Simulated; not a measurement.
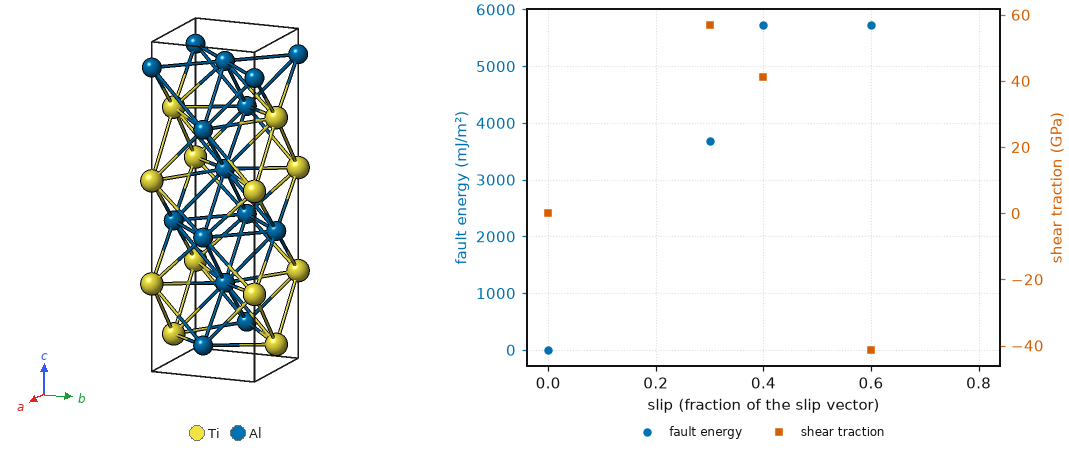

The plot gives the computed fault energy and shear traction against slip for TiAl₂, space group Cmmm (No. 65). The cell is drawn beside the plot.

Starting cell:
```xyz
12
Lattice="-3.9007 0.0000 0.0000 0.0000 0.0000 -3.9724 0.0000 -12.0526 0.0000" Properties=species:S:1:pos:R:3 pbc="T T T"
Ti    0.0000   -6.9678    0.0000
Ti   -1.9503   -0.9415    0.0000
Ti    0.0000   -3.2021    0.0000
Ti   -1.9503   -9.2284    0.0000
Al   -3.9007  -11.1112    0.0000
Al   -1.9503   -5.0850    0.0000
Al    0.0000   -9.0273   -1.9862
Al   -1.9503   -3.0010   -1.9862
Al    0.0000   -1.1426   -1.9862
Al   -1.9503   -7.1689   -1.9862
Al    0.0000   -5.0850   -1.9862
Al   -1.9503  -11.1112   -1.9862
```

Calculation: rigid slide of a crystal across a plane by tilting cell vector c, one fault a cell, unrelaxed, by plane-wave density functional theory with PAW datasets, free energies less that of the undisturbed cell; scalar-relativistic. Level: PBEsol, no spin polarisation.

- wave cutoff: 420 eV
- k mesh: 12×12×4
- occupations: Gaussian
- smearing width: 0.15 eV
- k shift: (0, 0, 0) (mesh steps)
- start: relaxed
- height of the cut: 0 (fraction of cell vector c)
- slip vector: (1, 0) (multiples of cell vectors a and b)

The points at slip 0.6 and 0.8 follow from computed ones by symmetry.

The points at slip 0.1, 0.2 and 0.8 are left out of the plot. What values does the calculation give there?

| slip (fraction of the slip vector) | fault energy (mJ/m²) | shear traction (GPa) |
| --- | --- | --- |
| 0.1 | 403.5 | 21 |
| 0.2 | 1667.8 | 44 |
| 0.8 | 1667.8 | −44 |

Keep in mind: atoms far too close at some points of the scan.

Run times: 5 of the runs behind this (PBEsol single point; inputs of 12 atoms) took 44 to 68 s of wall time each (median 68 s), on 2 threads of Arm Neoverse V2. Launch command: `dft run input.yaml --threads 2 --pin off --max-ram 5120MiB --backend cpu --events-out ev --progress --plain --runs-dir out`. The hosts were shared with other jobs. The program was a development build.
